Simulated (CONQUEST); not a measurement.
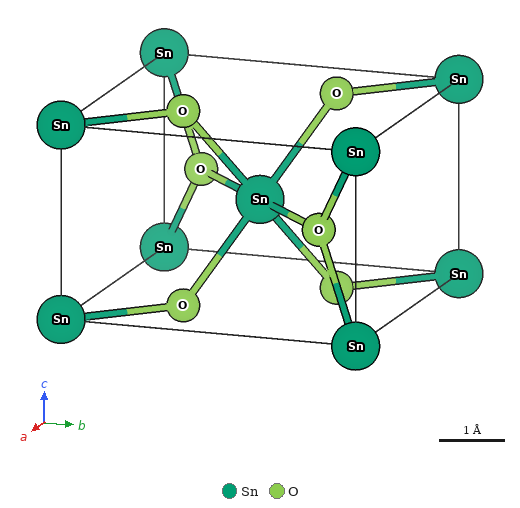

The input geometry (ball-and-stick view of the cell of the calculation, set on other vectors, seen at an oblique angle). Near neighbours in the crystal (not all of them lie inside the picture): Sn has 6 O at 2.03 to 2.08 Å; O has 3 Sn at 2.03 to 2.08 Å.

**Geometry relaxation, with input and output: SnO₂ (part 1 of 2)**

The run: geometry relaxation of SnO₂ (Pnnm, 6 atoms in the cell). Method and program: Kohn-Sham DFT of a periodic cell, OLYP, PseudoDojo NC PBE, spin-polarised (CONQUEST 1.3).

The structure derives from an entry of the Crystallography Open Database. It belongs to a series of runs on one base structure; here: edges of the box strained at random at fixed volume.

### Input
```
IO.Title SnO2
IO.Coordinates coords.dat
IO.FractionalAtomicCoords F
IO.Iprint 2
IO.Iprint_init 1
General.NumberOfSpecies 3
General.PseudopotentialType hamann
General.FunctionalType -110131
General.DifferentFunctional T
AtomMove.TypeOfRun sqnm
AtomMove.FullStress T
Grid.GridCutoff 120
DM.SolutionMethod diagon
Diag.MPMesh T
Diag.GammaCentred T
Diag.MPMeshX 5
Diag.MPMeshY 3
Diag.MPMeshZ 3
Diag.kT 0.00734986
minE.SCTolerance 1e-6
Diag.SmearingType 1
Diag.MPOrder 2
SC.MaxIters 100
IO.AtomChargeOutput T
Spin.SpinPolarised T
Spin.FixSpin F
SC.LinearMixingFactor 0.3
SC.MaxPulay 8
AtomMove.NumSteps 30
AtomMove.WriteExtXYZ T
AtomMove.OutputFreq 1
AtomMove.WriteXSF F
AtomMove.MaxForceTol 1e-3
%block ChemicalSpeciesLabel
1 118.710 Sn_1
2 118.710 Sn_2
3 16.000 O
%endblock
%block Sn_1
Atom.SpinNeUp 7.2500
Atom.SpinNeDn 6.7500
%endblock
%block Sn_2
Atom.SpinNeUp 6.7500
Atom.SpinNeDn 7.2500
%endblock
%block O
Atom.SpinNeUp 3.0000
Atom.SpinNeDn 3.0000
%endblock
```

Hardware: 1 thread of AMD EPYC (Zen 5), 16 GiB of memory available, shared host.

Command:
```bash
Conquest
```

### What the program printed
```
Simulation cell dimensions:     5.8831 a0 x     8.9469 a0 x     9.1712 a0

      Atomic coordinates (a0)
         Atom         X         Y         Z  Species
            1    2.9415    4.4734    4.5856        1
            2    0.0000    0.0000    0.0000        2
            3    2.9415    1.7259    1.7691        3
            4    0.0000    6.1993    2.8165        3
            5    2.9415    7.2210    7.4021        3
            6    0.0000    2.7476    6.3547        3

         Monkhorst-Pack mesh:   5 x   3 x   3 gamma-centred
        This calculation includes non-local pseudopotentials,
         with a maximum core radius of      7.58370955

    Job title: SnO2
    Job to be run: SQNM atomic relaxation

    Ground state search:
      Support functions represented with PAO basis
      1:1 PAO to SF mapping
      Spin-polarised electrons; population difference free
      Solving for the K matrix using diagonalisation
      Using order  2 Methfessel-Paxton smearing

    Integration grid size:     32 x   48 x   48

    Integration grid spacing:  0.184 a0 x 0.186 a0 x 0.191 a0

    Number of species:  3
    --------------------------------------------------------
    |   #  mass (au)  Charge (e)  SF Rad (a0)  NSF  Label  |
    --------------------------------------------------------
    |   1    118.710      14.000        7.834    9  Sn_1   |
    |   2    118.710      14.000        7.834    9  Sn_2   |
    |   3     16.000       6.000        5.159    4  O      |
    --------------------------------------------------------
          SCF tolerance:                 0.00000100
          SCF iterations:               100

    LibXC version:  6. 2. 2
    Using the GGA functional Handy & Cohen OPTX 01
    Using the GGA functional Lee, Yang & Parr

           radial cut-off to be used is taken to be max PAO cut-off radius for this species:    7.583710

           greatest ang. mom. for making density from PAOs:  2

           radial cut-off to be used is taken to be max PAO cut-off radius for this species:    7.583710

           greatest ang. mom. for making density from PAOs:  2

           radial cut-off to be used is taken to be max PAO cut-off radius for this species:    4.914330

           greatest ang. mom. for making density from PAOs:  1
    Minimum blocs/proc is     1152. Maximum blocs/proc is     1152
    set_atom_dens: In set_atomic_density, electrons (spin=1):      26.000000000000
    set_atom_dens: In set_atomic_density, electrons (spin=2):      26.000000000000
 matrix_size & matrix_size_padH =           34          34

    Screened ion int: energy:    -170.075679806746 Ha

    sqnm: starting SQNM atomic relaxation
    sqnm: Tolerance:   0.0010 Ha/a0 Maximum steps:   30
      PulayMixSC: Starting Pulay mixing, A_up =  0.300 A_dn =  0.300
      PulayMixSC: Spin populations are to be relaxed.
          Harris-Foulkes Energy            :      -224.670384241139061 Ha
          Free Energy (E-TS)               :      -224.670409115008312 Ha
      PulayMixSC: Pulay iteration     1 residual:              0.89493E-02
          Harris-Foulkes Energy            :      -224.351706804035757 Ha
          Free Energy (E-TS)               :      -224.351716006168800 Ha
      PulayMixSC: Pulay iteration     2 residual:              0.39782E-02
          Harris-Foulkes Energy            :      -224.291359802621145 Ha
          Free Energy (E-TS)               :      -224.291360580894349 Ha
      PulayMixSC: Pulay iteration     3 residual:              0.14281E-02
          Harris-Foulkes Energy            :      -224.289899370357006 Ha
          Free Energy (E-TS)               :      -224.289902279302424 Ha
      PulayMixSC: Pulay iteration     4 residual:              0.20362E-03
          Harris-Foulkes Energy            :      -224.289723348063148 Ha
          Free Energy (E-TS)               :      -224.289727461681679 Ha
      PulayMixSC: Pulay iteration     5 residual:              0.27038E-04
          Harris-Foulkes Energy            :      -224.289724039659433 Ha
          Free Energy (E-TS)               :      -224.289728198457368 Ha
      PulayMixSC: Pulay iteration     6 residual:              0.72261E-05
          Harris-Foulkes Energy            :      -224.289723936335861 Ha
          Free Energy (E-TS)               :      -224.289728110721910 Ha
      PulayMixSC: Pulay iteration     7 residual:              0.66117E-05
          Harris-Foulkes Energy            :      -224.289724043002622 Ha
          Free Energy (E-TS)               :      -224.289728204864758 Ha
      PulayMixSC: Pulay iteration     8 residual:              0.13721E-05
          Harris-Foulkes Energy            :      -224.289723946101276 Ha
          Free Energy (E-TS)               :      -224.289728111539972 Ha
      PulayMixSC: Pulay iteration     9 residual:              0.10087E-06
      PulayMixSC: Reached SCF tolerance of  0.10087E-06 after      9 iterations
      | Number of electrons (u/d)=        26.000004       26.000004
      | GS Energy with kT -> 0   =      -224.289727070180305 Ha
      | Free Energy as E-TS      =      -224.289728111539972 Ha
      |* Harris-Foulkes energy   =      -224.289723946101276 Ha
      |* DFT total energy        =      -224.289723946104601 Ha

      force: Forces on atoms (Ha/a0)
      force:  Atom   X              Y              Z
      force:     1  -0.0000000000  -0.0000000000   0.0000000002
      force:     2  -0.0000000000  -0.0000000000  -0.0000000000
      force:     3  -0.0000000000   0.0117134956   0.0107327821
      force:     4  -0.0000000000   0.0117134956  -0.0107327821
      force:     5  -0.0000000000  -0.0117134956  -0.0107327821
      force:     6   0.0000000000  -0.0117134956   0.0107327821

      force: Maximum force :        0.01171350(Ha/a0) on atom         5 in y direction
      force: Force Residual:        0.01297173 Ha/a0
      force: Total stress:        -47.24076732     0.00000000     0.00000000 GPa
                             0.00000000   -20.62558611     0.00000000
                             0.00000000     0.00000000   -19.12347026
      force: Average pressure:     28.99660790 GPa

      get_E_and_F: Change in energy during last step of electronic optimisation:  0.96901E-07

    GeomOpt - Iter:    0 MaxF:   0.01171350 Ha/a0 E:    -224.28972395 Ha dE:     0.00000000 Ha

      back_lm: Initial energy is      -224.289724 Ha
      PulayMixSC: Starting Pulay mixing, A_up =  0.300 A_dn =  0.300
      PulayMixSC: Spin populations are to be relaxed.
          Harris-Foulkes Energy            :      -224.290589879928859 Ha
          Free Energy (E-TS)               :      -224.290584509322599 Ha
      PulayMixSC: Pulay iteration     1 residual:              0.64303E-04
          Harris-Foulkes Energy            :      -224.290582754802756 Ha
          Free Energy (E-TS)               :      -224.290577760903403 Ha
      PulayMixSC: Pulay iteration     2 residual:              0.40790E-04
          Harris-Foulkes Energy            :      -224.290578180721127 Ha
          Free Energy (E-TS)               :      -224.290573516314083 Ha
      PulayMixSC: Pulay iteration     3 residual:              0.84645E-05
          Harris-Foulkes Energy            :      -224.290578197128639 Ha
          Free Energy (E-TS)               :      -224.290573467739733 Ha
      PulayMixSC: Pulay iteration     4 residual:              0.19928E-05
          Harris-Foulkes Energy            :      -224.290578120247943 Ha
          Free Energy (E-TS)               :      -224.290573387401537 Ha
      PulayMixSC: Pulay iteration     5 residual:              0.72117E-07
      PulayMixSC: Reached SCF tolerance of  0.72117E-07 after      5 iterations
      | Number of electrons (u/d)=        26.000001       26.000001
      | GS Energy with kT -> 0   =      -224.290574570613131 Ha
      | Free Energy as E-TS      =      -224.290573387401537 Ha
      |* Harris-Foulkes energy   =      -224.290578120247943 Ha
      |* DFT total energy        =      -224.290578120223500 Ha
      get_E_and_F: Change in energy during last step of electronic optimisation:  0.76881E-07

      force: Forces on atoms (Ha/a0)
      force:  Atom   X              Y              Z
      force:     1   0.0000000000   0.0000000000  -0.0000000005
      force:     2   0.0000000000   0.0000000000   0.0000000000
      force:     3  -0.0000000000   0.0077861785   0.0072488489
      force:     4  -0.0000000000   0.0077861785  -0.0072488489
      force:     5   0.0000000000  -0.0077861785  -0.0072488489
      force:     6   0.0000000000  -0.0077861785   0.0072488489

      force: Maximum force :        0.00778618(Ha/a0) on atom         6 in y direction
      force: Force Residual:        0.00868602 Ha/a0
      force: Total stress:        -45.97113628     0.00000000     0.00000000 GPa
                            -0.00000000   -20.33073842     0.00000000
                            -0.00000000     0.00000000   -18.81551124
      force: Average pressure:     28.37246198 GPa

      back_lm: Exit after    1 iterations with energy      -224.290578 Ha

      Simulation cell dimensions:     5.8831 a0 x     8.9469 a0 x     9.1712 a0

      Atomic coordinates (a0)
         Atom         X         Y         Z  Species
            1    2.9415    4.4734    4.5856        1
            2   -0.0000   -0.0000   -0.0000        2
            3    2.9415    1.7376    1.7799        3
            4   -0.0000    6.2110    2.8057        3
            5    2.9415    7.2093    7.3913        3
            6    0.0000    2.7359    6.3654        3
    sqnm: search direction has magnitude          0.00721748

    GeomOpt - Iter:    1 MaxF:   0.00778618 Ha/a0 E:    -224.29057812 Ha dE:    -0.00085417 Ha

    Force Residual:              0.00868602 Ha/a0
    Maximum force:               0.00778618 Ha/a0
    Force tolerance:             0.00100000 Ha/a0
    Energy change:              -0.00085417 Ha
      single_step: initial energy is      -224.290578 Ha
      PulayMixSC: Starting Pulay mixing, A_up =  0.300 A_dn =  0.300
      PulayMixSC: Spin populations are to be relaxed.
          Harris-Foulkes Energy            :      -224.290910296826269 Ha
          Free Energy (E-TS)               :      -224.290903031491524 Ha
      PulayMixSC: Pulay iteration     1 residual:              0.35701E-04
          Harris-Foulkes Energy            :      -224.290907793465379 Ha
          Free Energy (E-TS)               :      -224.290900865197784 Ha
      PulayMixSC: Pulay iteration     2 residual:              0.22758E-04
          Harris-Foulkes Energy            :      -224.290906362397266 Ha
          Free Energy (E-TS)               :      -224.290899794534994 Ha
      PulayMixSC: Pulay iteration     3 residual:              0.44432E-05
          Harris-Foulkes Energy            :      -224.290906248348051 Ha
          Free Energy (E-TS)               :      -224.290899597543927 Ha
      PulayMixSC: Pulay iteration     4 residual:              0.11135E-05
          Harris-Foulkes Energy            :      -224.290906371272854 Ha
          Free Energy (E-TS)               :      -224.290899723831586 Ha
      PulayMixSC: Pulay iteration     5 residual:              0.40451E-07
      PulayMixSC: Reached SCF tolerance of  0.40451E-07 after      5 iterations
      | Number of electrons (u/d)=        25.999999       25.999999
      | GS Energy with kT -> 0   =      -224.290901385691882 Ha
      | Free Energy as E-TS      =      -224.290899723831586 Ha
      |* Harris-Foulkes energy   =      -224.290906371272854 Ha
      |* DFT total energy        =      -224.290906371265550 Ha
      get_E_and_F: Change in energy during last step of electronic optimisation: -0.12292E-06

      force: Forces on atoms (Ha/a0)
      force:  Atom   X              Y              Z
      force:     1   0.0000000000  -0.0000000001   0.0000000015
      force:     2  -0.0000000000  -0.0000000000  -0.0000000001
      force:     3  -0.0000000000   0.0057479678   0.0051454027
      force:     4  -0.0000000000   0.0057479679  -0.0051454028
      force:     5   0.0000000000  -0.0057479678  -0.0051454028
      force:     6   0.0000000000  -0.0057479678   0.0051454027

      force: Maximum force :        0.00574797(Ha/a0) on atom         4 in y direction
      force: Force Residual:        0.00629890 Ha/a0
      force: Total stress:        -45.30486065     0.00000000    -0.00000000 GPa
                            -0.00000000   -20.25661046     0.00000000
                            -0.00000000     0.00000000   -18.58689019
      force: Average pressure:     28.04945377 GPa

      Simulation cell dimensions:     5.8831 a0 x     8.9469 a0 x     9.1712 a0

      Atomic coordinates (a0)
         Atom         X         Y         Z  Species
            1    2.9415    4.4734    4.5856        1
            2    0.0000    0.0000    0.0000        2
            3    2.9415    1.7440    1.7859        3
            4   -0.0000    6.2175    2.7997        3
            5    2.9415    7.2029    7.3853        3
            6    0.0000    2.7294    6.3715        3
    sqnm: search direction has magnitude          0.00523491

    GeomOpt - Iter:    2 MaxF:   0.00574797 Ha/a0 E:    -224.29090637 Ha dE:    -0.00032825 Ha

    Force Residual:              0.00629890 Ha/a0
    Maximum force:               0.00574797 Ha/a0
    Force tolerance:             0.00100000 Ha/a0
    Energy change:              -0.00032825 Ha
      single_step: initial energy is      -224.290906 Ha
      PulayMixSC: Starting Pulay mixing, A_up =  0.300 A_dn =  0.300
      PulayMixSC: Spin populations are to be relaxed.
          Harris-Foulkes Energy            :      -224.291077735263372 Ha
          Free Energy (E-TS)               :      -224.291073094273258 Ha
      PulayMixSC: Pulay iteration     1 residual:              0.25833E-04
          Harris-Foulkes Energy            :      -224.291075945316692 Ha
          Free Energy (E-TS)               :      -224.291071793729486 Ha
      PulayMixSC: Pulay iteration     2 residual:              0.16536E-04
          Harris-Foulkes Energy            :      -224.291074856733474 Ha
          Free Energy (E-TS)               :      -224.291071224081179 Ha
      PulayMixSC: Pulay iteration     3 residual:              0.30385E-05
          Harris-Foulkes Energy            :      -224.291074964851902 Ha
          Free Energy (E-TS)               :      -224.291071208369800 Ha
      PulayMixSC: Pulay iteration     4 residual:              0.80217E-06
      PulayMixSC: Reached SCF tolerance of  0.80217E-06 after      4 iterations
      | Number of electrons (u/d)=        25.999998       25.999998
      | GS Energy with kT -> 0   =      -224.291072147490326 Ha
      | Free Energy as E-TS      =      -224.291071208369800 Ha
      |* Harris-Foulkes energy   =      -224.291074964851902 Ha
      |* DFT total energy        =      -224.291074963901252 Ha
      get_E_and_F: Change in energy during last step of electronic optimisation: -0.10812E-06

      force: Forces on atoms (Ha/a0)
      force:  Atom   X              Y              Z
      force:     1  -0.0000000000   0.0000000002  -0.0000000047
      force:     2   0.0000000000   0.0000000000   0.0000000004
      force:     3  -0.0000000000   0.0041450915   0.0035995489
      force:     4  -0.0000000000   0.0041450913  -0.0035995487
      force:     5   0.0000000000  -0.0041450913  -0.0035995487
      force:     6   0.0000000000  -0.0041450915   0.0035995489

      force: Maximum force :        0.00414509(Ha/a0) on atom         6 in y direction
      force: Force Residual:        0.00448245 Ha/a0
      force: Total stress:        -44.84646332     0.00000000    -0.00000000 GPa
                            -0.00000000   -20.09105466     0.00000000
                            -0.00000000     0.00000000   -18.38700990
      force: Average pressure:     27.77484263 GPa

      Simulation cell dimensions:     5.8831 a0 x     8.9469 a0 x     9.1712 a0
```
